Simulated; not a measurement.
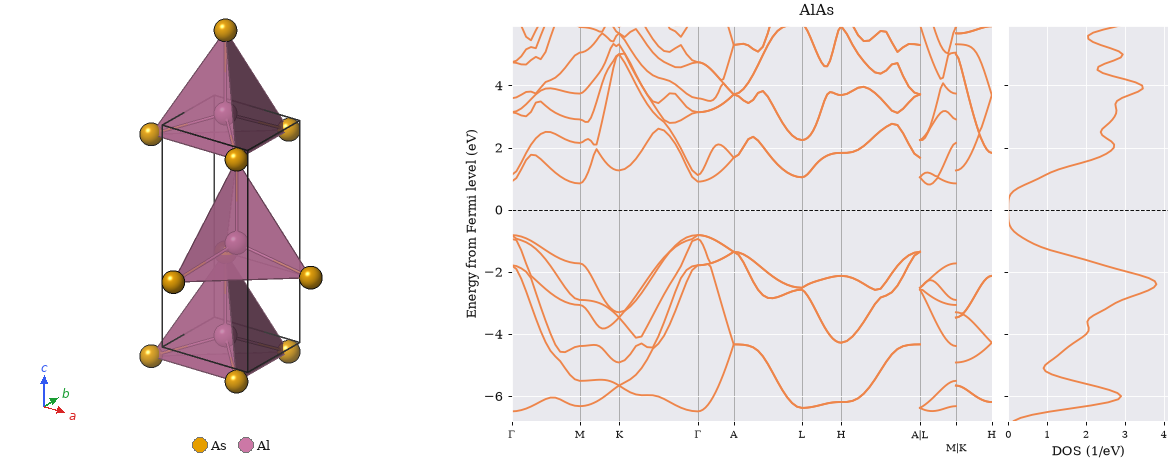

Band structure and density of states, beside the structure. Energies are counted from the Fermi level. The DOS curve is built from the levels of the k mesh with Gaussians 0.55 eV wide, which also blur the band edges; ripples of that width can come from the mesh.

System: wurtzite AlAs, space group P6_3mc, 4 atoms in the cell; a = 4.002 Å, c = 6.578 Å (hexagonal axes).

PBEsol, built-in PAW, no spin polarisation, no spin-orbit coupling, 8×8×4 k mesh, 420 eV cutoff.

Q: Is there a gap? Give its size, its kind and where the band edges lie.

A: The bands leave a gap. The gap along this path is 1.63 eV and indirect, from the valence-band top at Γ to the conduction-band bottom between L and M; the smallest direct gap is 1.72 eV, at Γ. At M the lowest conduction band lies only 0.03 eV higher.

Q: Where is the tallest peak of the filled states in the window?

A: Within the window shown, the tallest peak of the filled states lies 1.6 eV under the valence-band top, at about 3.8 states per eV and cell.

Q: How much do the top valence band and the lowest conduction band disperse along the path?

A: The top valence band spans 2.5 eV and the lowest conduction band 2.0 eV.

Q: What are the direct gaps at K, M and L?

A: The direct gaps are 4.56 eV at K, 2.57 eV at M and 3.56 eV at L.

Spin-orbit coupling is left out, which matters for As. The PAW data sets were made with another functional. LDA, GGA and most meta-GGA functionals understate gaps. The usual form of AlAs is zincblende.

Timing: a run of the PBEsol band structure behind this (4 atoms in its input) took 11 s on one thread of Intel Xeon at 2.3 GHz. The command was `dft run input.yaml --threads 1 --pin off --max-ram 3584MiB --backend cpu --events-out ev --progress --plain --runs-dir out`. The host was shared with other jobs. The program was a development build.
